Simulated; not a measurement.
A series of calculations on InSe

**1. A change**

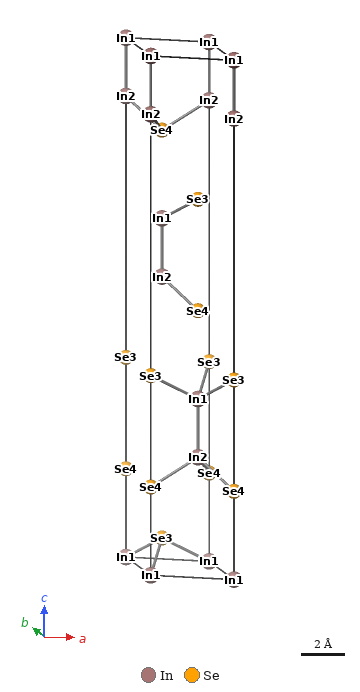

This is a symmetric starting cell of InSe. A ball-and-stick model of the conventional cell (3 times the calculation's cell), seen slightly off an axis. Lengths and directions refer to the drawn axes.

Level of theory: DFT PBEsol, scalar-relativistic, plane waves, PAW. (plane-wave cutoff 420 eV; k-point mesh 12 × 12 × 12; occupations gaussian; smearing width 0.05 eV; no spin polarisation)

The variant: The cell is strained by +1.1 % along c and −1.9 % across it (volume −2.8 %) and atoms are displaced by up to 0.43 Å (root mean square over those that move 0.25 Å) relative to the cell: In2 0.18 Å along −c, Se4 0.43 Å along +c. No relaxation follows. The starting cell wasn't computed here and needn't be at equilibrium, so the pressure needn't be due to the change alone.

Predict the response.

The pressure is 9.8 GPa (not all of it need come from the change, since the unchanged cell can be under pressure at this level too). The principal stresses (compression positive) are 2.3 GPa along c and 13.6 GPa across it. The largest forces, 3.6 eV/Å, act on In2 and Se4; on In2 it points along +c. The forces mostly point back along the displacements (cosine −0.86). Some distances before and after: In–Se 2.639 → 2.363 to 2.647 Å, In–In 2.799 → 2.847 Å. The space group stays R3m (No. 160).

The changed structure in the same view:

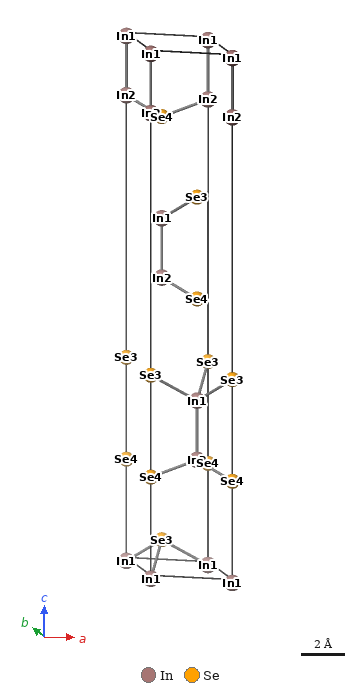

**2. A change**

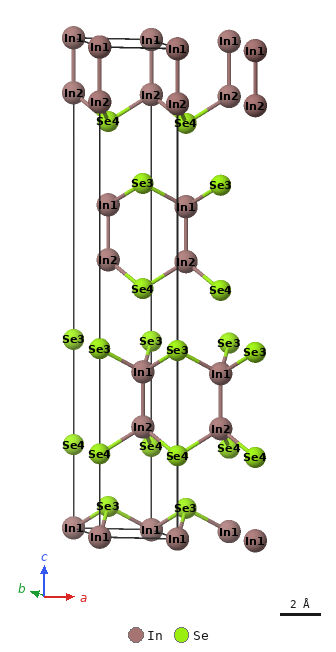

Reference structure: a symmetric starting cell of InSe. Style: ball-and-stick. Shown: the conventional cell (3 times the calculation's cell), repeated 2 × 1 × 1 with one cell outlined, slightly off an axis. Lengths and directions refer to the drawn axes.

The calculation used DFT PBEsol, scalar-relativistic, plane waves, PAW. (plane-wave cutoff 420 eV; k-point mesh 12 × 12 × 12; occupations gaussian; smearing width 0.05 eV; no spin polarisation)

Change: The cell is strained by −0.5 % along c and +5.5 % across it (volume +10.6 %) and atoms are displaced by up to 0.21 Å (root mean square over those that move 0.15 Å) relative to the cell: In2 0.06 Å along −c, Se3 0.21 Å along +c. No relaxation follows. The starting cell wasn't computed here and needn't be at equilibrium, so the pressure needn't be due to the change alone.

Input file:
```yaml
crystal:
  lattice:
    - [2.1093396312, 1.2178278039, 8.2723421489]
    - [-2.1093396312, 1.2178278039, 8.2723421489]
    - [0.0, -2.4356556078, 8.2723421489]
  atoms:
    - { symbol: In, position: [-0.0020452328, -0.0020452328, -0.0020452328] }
    - { symbol: In, position: [0.1148160249, 0.1148160249, 0.1148160249] }
    - { symbol: Se, position: [0.6070479599, 0.6070479599, 0.6070479599] }
    - { symbol: Se, position: [0.837881248, 0.837881248, 0.837881248] }
basis:
  ecutwfc: 420
kpoints:
  mp_grid: { grid: [12, 12, 12] }
hamiltonian:
  xc: pbesol
scf:
  occupations: { method: gaussian, width: 0.05 }
output:
  forces: true
  stress: true
  eigenvalues: true
```

What does the calculation give for the changed structure?

Near-neighbour distances before and after: In–Se 2.639 → 2.809 to 2.824 Å, In–In 2.799 → 2.900 Å. The space group stays R3m (No. 160). The pressure is −5.8 GPa (not all of it need come from the change, since the unchanged cell can be under pressure at this level too). The largest force is 1.3 eV/Å, on Se3, along −c. The forces point partly back along the displacements (cosine −0.68).

Drawn alike, the variant:

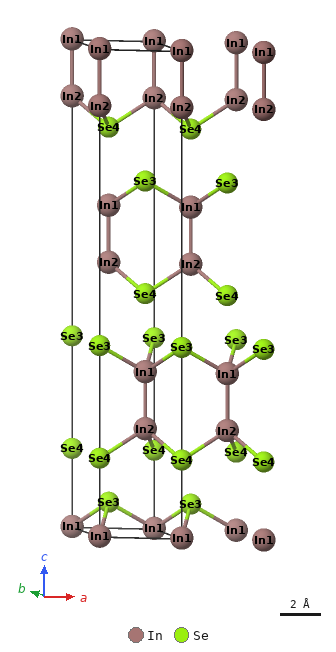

**3. Distortion**

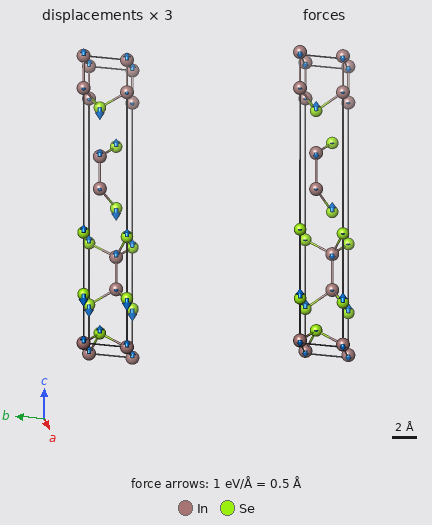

Left: a symmetric starting cell of InSe, with blue arrows for the displacements applied to it (without the part that the change of the cell carries along). Right: the displaced structure with the computed forces. Besides, the cell is strained by +0.4 % along c and −1.1 % across it (volume −1.7 %). Style: ball-and-stick. Shown: the conventional cell (3 times the calculation's cell), from a free direction. Lengths and directions refer to the drawn axes.

Theory: DFT PBEsol, scalar-relativistic, plane waves, PAW. Settings: plane-wave cutoff 420 eV; k-point mesh 12 × 12 × 12; occupations gaussian; smearing width 0.05 eV; no spin polarisation.

Question: Where do the forces point?

Answer: Atoms are displaced by up to 0.37 Å (root mean square over those that move 0.25 Å) relative to the cell. No relaxation follows. The starting cell wasn't computed here and needn't be at equilibrium, so the pressure needn't be due to the change alone. The pressure is −1.5 GPa (not all of it need come from the change, since the unchanged cell can be under pressure at this level too). The principal stresses (compression positive) are −5.5 GPa along c and 0.5 GPa across it. The largest force is 1.7 eV/Å, on a Se atom. The forces mostly point back along the displacements (cosine −0.87). Some distances before and after: In–In 2.799 → 3.127 Å, In–Se 2.639 → 2.627 to 2.767 Å. The space group stays R3m (No. 160).

**4. Distortion**

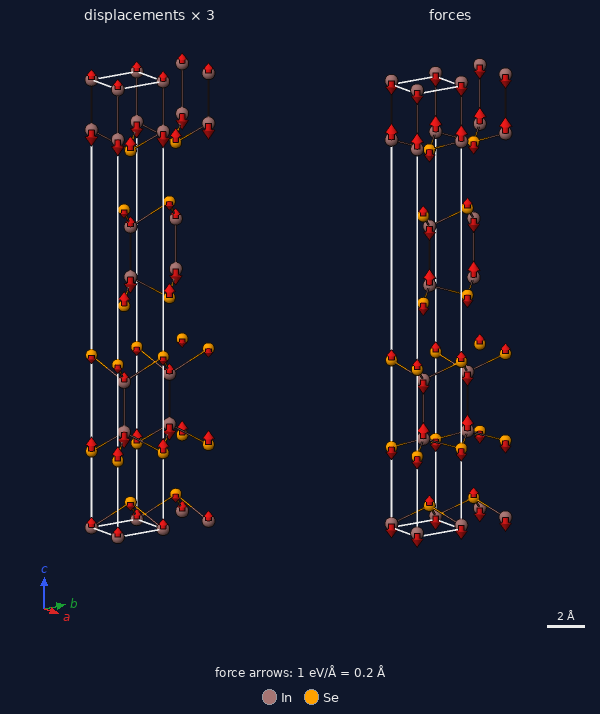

Left: a symmetric starting cell of InSe, with red arrows for the displacements applied to it (without the part that the change of the cell carries along). Right: the displaced structure with the computed forces. Besides, the cell is strained by −1.1 % along c and −2.5 % across it (volume −6.0 %). A ball-and-stick model of the conventional cell (3 times the calculation's cell), repeated 1 × 2 × 1 with one cell outlined, seen slightly off an axis. Lengths and directions refer to the drawn axes.

Computed with DFT PBEsol, scalar-relativistic, plane waves, PAW. Settings: plane-wave cutoff 420 eV; k-point mesh 12 × 12 × 12; occupations gaussian; smearing width 0.05 eV; no spin polarisation.

How do the forces relate to the distortion?

Atoms are displaced by up to 0.31 Å (root mean square over those that move 0.25 Å) relative to the cell. No relaxation follows. The starting cell wasn't computed here and needn't be at equilibrium, so the pressure needn't be due to the change alone. The pressure is 16.9 GPa (not all of it need come from the change, since the unchanged cell can be under pressure at this level too). The principal stresses (compression positive) are 2.3 GPa along c and 24.2 GPa across it. The largest force is 4.7 eV/Å, on an In atom. The forces point straight back along the displacements (cosine −0.99). Among the bonded contacts that change: In–In 2.799 → 3.285 Å, In–Se 2.639 → 2.348 to 2.422 Å. The space group stays R3m (No. 160).

Time and hardware: 4 timed runs behind this (PBEsol single point; inputs of 4 atoms) took 70 to 87 s of wall time each, on one thread (processor not recorded). The program was a development build.
